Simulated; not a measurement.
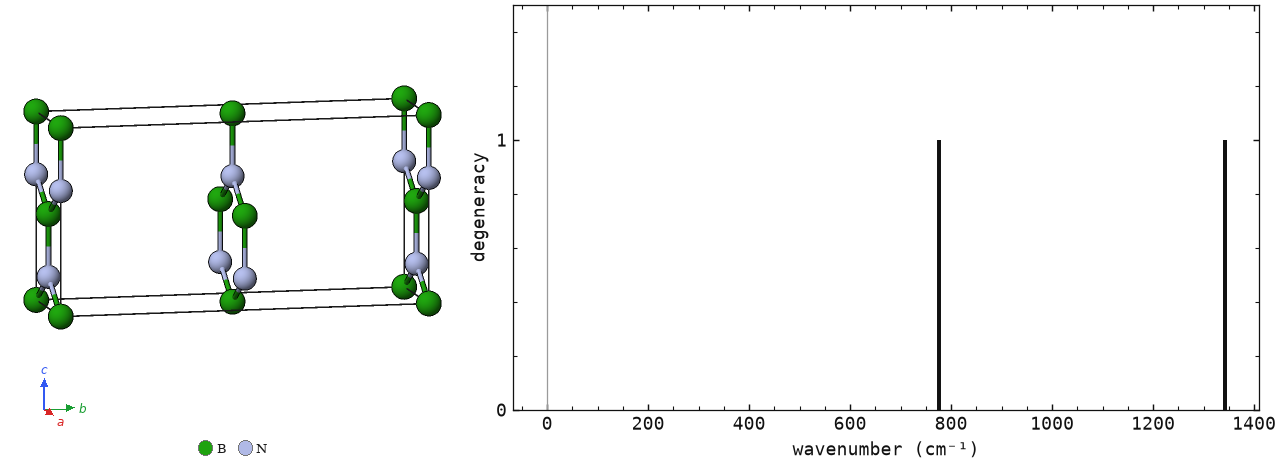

The figure shows the zone-centre optical phonon frequencies (the three acoustic modes are left out) for BN, space group Fmm2 (No. 42). The conventional cell is drawn beside the plot.

Structure:
```cif
data_structure
_symmetry_space_group_name_H-M 'P 1'
_symmetry_Int_Tables_number 1
_cell_length_a 4.8248
_cell_length_b 2.5121
_cell_length_c 4.4859
_cell_angle_alpha 81.951
_cell_angle_beta 31.033
_cell_angle_gamma 67.016
_cell_volume 23.54
loop_
_atom_site_label
_atom_site_type_symbol
_atom_site_fract_x
_atom_site_fract_y
_atom_site_fract_z
_atom_site_occupancy
B1 B 0.00002 0.00002 0.99998 1
N1 N 0.66668 0.66668 0.33332 1
```

Calculation: harmonic phonon frequencies at the zone centre with atoms at rest in the given cell, without the long-range term of polar modes, the three translations left out, imaginary frequencies are negative; plane waves with PAW datasets, Γ-centred k mesh. Level: PBE, no spin polarisation.

wave cutoff 420 eV; k mesh 12×12×12; occupations fixed; pressure 0 GPa; phonon method linear response.

This calculation gives: highest mode 1342.3 cm⁻¹ and lowest optical mode 776.4 cm⁻¹.

Now the level changes from PBE to LDA, and the cell is that level's own (8.79 against 11.77 Å³/atom). How do these quantities change?

The highest mode rises from 1342.3 to 1387.5 cm⁻¹ (+3.4 %) and the lowest optical mode falls from 776.4 to 762.9 cm⁻¹ (−1.7 %).

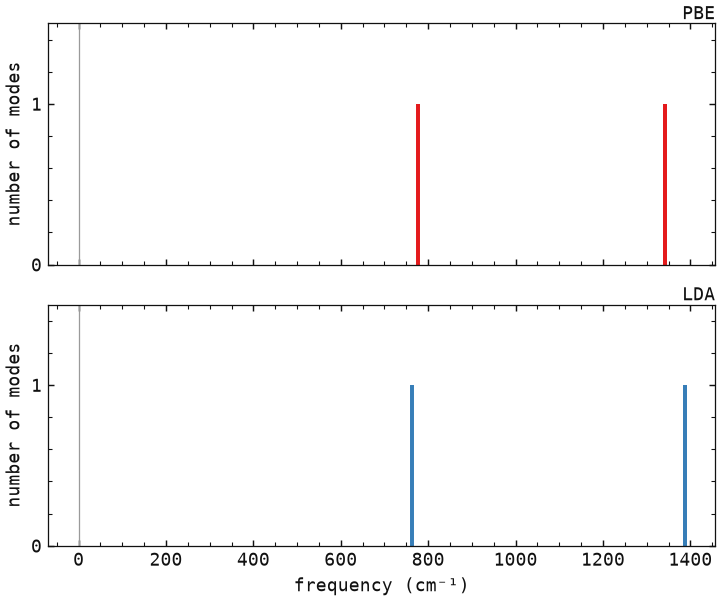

The two results together.

For PBE, limits of the calculation: symmetry narrowed by fft grid; weakly bound, no dispersion correction.

Wall time of the runs: LDA phonon run, 48 s; PBE phonon run, 65 s. They ran on one thread of AMD EPYC 9R45 (Zen 5). Launch command: `dft run input.yaml --threads 1 --pin off --max-ram 3072MiB --backend cpu --events-out ev --progress --plain --runs-dir out`. This isn't a like-for-like benchmark. The hosts were shared, and the program was a development build.
